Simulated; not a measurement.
System: AlH₃.

Input file:

```
crystal:
  lattice:
    - [5.37911882, 0.0, 0.0]
    - [0.0, 7.34038332, 0.0]
    - [0.0, 0.0, 5.74767381]
  atoms:
    - { symbol: Al, position: [0.71222231, 0.9143389, 0.0] }
    - { symbol: Al, position: [0.28777769, 0.0856611, 0.0] }
    - { symbol: Al, position: [0.21222231, 0.5856611, 0.5] }
    - { symbol: Al, position: [0.5, 0.0, 0.5] }
    - { symbol: Al, position: [0.78777769, 0.4143389, 0.5] }
    - { symbol: Al, position: [0.0, 0.5, 0.0] }
    - { symbol: H, position: [0.29722261, 0.0840336, 0.29835157] }
    - { symbol: H, position: [0.59819365, 0.13791224, 0.0] }
    - { symbol: H, position: [0.32566051, 0.80089954, 0.5] }
    - { symbol: H, position: [0.70277739, 0.9159664, 0.29835157] }
    - { symbol: H, position: [0.17433949, 0.30089954, 0.0] }
    - { symbol: H, position: [0.09819365, 0.36208776, 0.5] }
    - { symbol: H, position: [0.20277739, 0.5840336, 0.20164843] }
    - { symbol: H, position: [0.90180635, 0.63791224, 0.5] }
    - { symbol: H, position: [0.67433949, 0.19910046, 0.5] }
    - { symbol: H, position: [0.0, 0.0, 0.0] }
    - { symbol: H, position: [0.40180635, 0.86208776, 0.0] }
    - { symbol: H, position: [0.82566051, 0.69910046, 0.0] }
    - { symbol: H, position: [0.79722261, 0.4159664, 0.20164843] }
    - { symbol: H, position: [0.20277739, 0.5840336, 0.79835157] }
    - { symbol: H, position: [0.70277739, 0.9159664, 0.70164843] }
    - { symbol: H, position: [0.79722261, 0.4159664, 0.79835157] }
    - { symbol: H, position: [0.29722261, 0.0840336, 0.70164843] }
    - { symbol: H, position: [0.5, 0.5, 0.5] }
kpoints:
  mp_grid: { grid: [5, 4, 5] }
scf:
  occupations: { method: fermi_dirac, width: 0.02 }
hamiltonian:
  xc: pbe
  pseudopotentials: { kind: paw }
output:
  forces: true
  stress: true
  populations: true
  efg:
    quadrupole_moments_barn: { Al: 0.1466, H: 0.00285783 }
    contact_densities: true
  write_density: true
  write_potential: true
  elf: true
  volumetric_format: npy
```

Launched as:

```sh
dft run input.yaml --threads 1 --pin off --max-ram 2560MiB --backend cpu --events-out ev --progress --plain --runs-dir out
```

Below, planes, directions and counts refer to the conventional cell (a = 5.38 Å, b = 7.34 Å, c = 5.75 Å, α = 90.00°, β = 90.00°, γ = 90.00°).

Space group Pnnm; a structure from a database of computed crystals, not necessarily the ambient phase; computed pressure about 2 GPa in this cell.

All numbers below come from an electronic-structure code, DFT, PBE, plane-wave PAW, default files, scalar-relativistic.

> What will maps of the valence pseudo-density and electron localisation function show?

Al–H (1.69 Å): ρ is about 0.33 e/Å³ halfway; the ELF climbs to about 1 towards the hydrogen.
Al–H (1.71 Å): ρ is about 0.35 e/Å³ halfway; the ELF climbs to about 1 towards the hydrogen.

> Does the calculation give a band gap?

It is gapped, with a Kohn–Sham gap of 3.4 eV on the k-point mesh, an upper bound to the gap of this method.

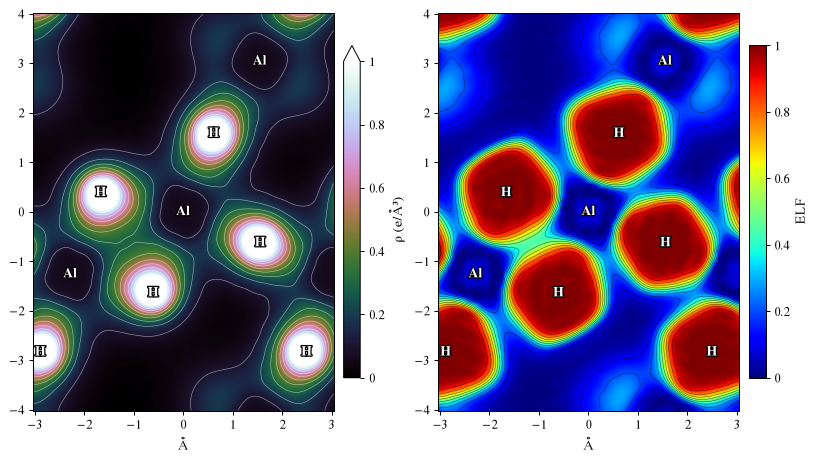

Computed valence pseudo-density and electron localisation function on the (001) plane of the conventional cell, in this order. 

In a PAW calculation such maps are meaningful between the atoms, not at the nuclei.

Run time: the run behind this (24 atoms in its input) took 21 s on one thread of AMD EPYC 7R13 (Zen 3). The host was shared, so the time is rough. The program was a development build.
